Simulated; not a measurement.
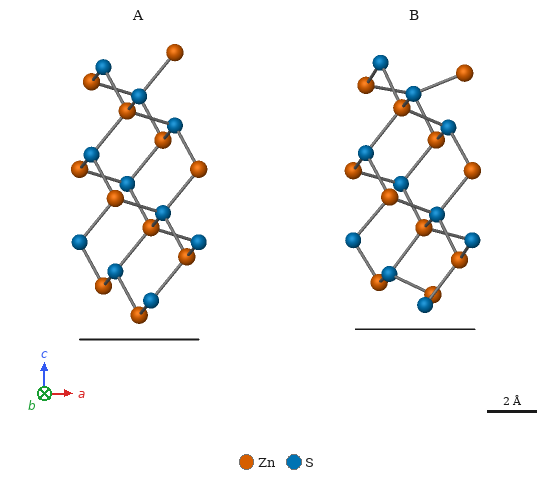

Two geometries of a slab of composition Zn10S9 (cut from the F-43m phase), drawn at one scale. One is the start of a relaxation, the other its converged end. The picture is a ball-and-stick view of the cell of the calculation, outlined in the plane, without the vacuum (origin shifted), seen along the b axis.

Computed with DFT PBEsol, scalar-relativistic, plane waves, PAW. Set-up: plane-wave cutoff 420 eV; k-point mesh 6 × 5 × 1; occupations gaussian; smearing width 0.05 eV; no spin polarisation; dipole correction; atoms relaxed in a fixed cell; force threshold 0.02 eV/Å; at most 60 steps.

Question: Which geometry has the lower energy?

Answer: Structure B is the relaxed one. Case: (2 1 0) slab, atoms relaxed. The slab is the (2 1 0) face of ZnS. The energy falls by 1.406 eV per cell of the calculation in 9 geometry steps. The largest force component goes from 0.63 to 0.014 eV/Å. The largest moves relative to the structure's centre, 1.12 Å, are those of Zn atoms. Largest moves by element: Zn 1.12 Å, S 0.24 Å. The cell stays as it was. Among the contacts that change: S–Zn 2.319 → 2.391 Å, S–Zn 2.319 → 2.368 Å, S–Zn 2.319 → 2.275 Å, S–Zn 2.319 → 2.298 Å. Among the angles between lasting bonds that change: Zn–S–Zn 109.5° → 74.3°, Zn–S–Zn 109.5° → 80.6°, Zn–S–Zn 109.5° → 126.5°.

Time and hardware: the PBEsol relaxation behind this (19 atoms in its input) took 28 min on 2 threads of AMD EPYC 7R43 (Zen 3), with a peak memory of 2 GiB. Command: `dft run input.yaml --threads 2 --pin off --max-ram 5120MiB --backend cpu --events-out ev --progress --plain --runs-dir out`. The host was shared, and the program was a development build.
